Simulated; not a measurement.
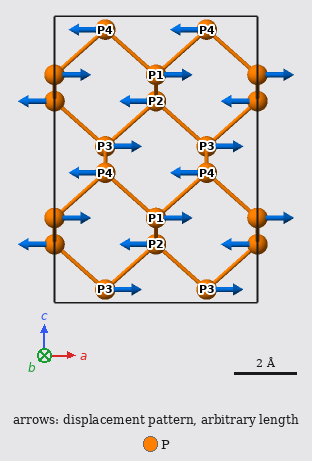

Normal modes of solid P, space group Pmna (No. 53), at the zone centre. The optical levels lie at 127, 186, 227, 349, 432, 437, 442, 469, 472 cm⁻¹. One mode is drawn. The blue arrows are the displacements of the atoms (eigenvector over the root of the mass), of arbitrary overall length and sign. A ball-and-stick model of the 2 × 2 repeat of the cell, outlined in the plane, without the vacuum, seen along the b axis.

Level of theory: DFT PBEsol, scalar-relativistic, plane waves, PAW. Settings: plane-wave cutoff 420 eV; k-point mesh 8 × 1 × 6; occupations gaussian; smearing width 0.05 eV; no spin polarisation.

Frequencies are those without the non-analytic (LO–TO) term.

To which level does it belong?

The level at 442 cm⁻¹. This is the B₂g mode, optical level 7 of 9, counted from below, Raman-active by symmetry. All motion is along a of the drawn cell; atoms of one kind move against one another, with no net shift of their sublattice.

Limits of the set-up: without a dispersion correction the spacing of layers or molecules that only dispersion holds together is unreliable.

Time and hardware: the PBEsol phonon run behind this took 18 s on 2 threads of Intel Xeon 6975P-C (Granite Rapids), with a peak memory of 0.71 GiB. Command: `dft run input.yaml --threads 2 --pin off --max-ram 5120MiB --backend cpu --events-out ev --progress --plain --runs-dir out`. The host was shared, and the program was a development build.
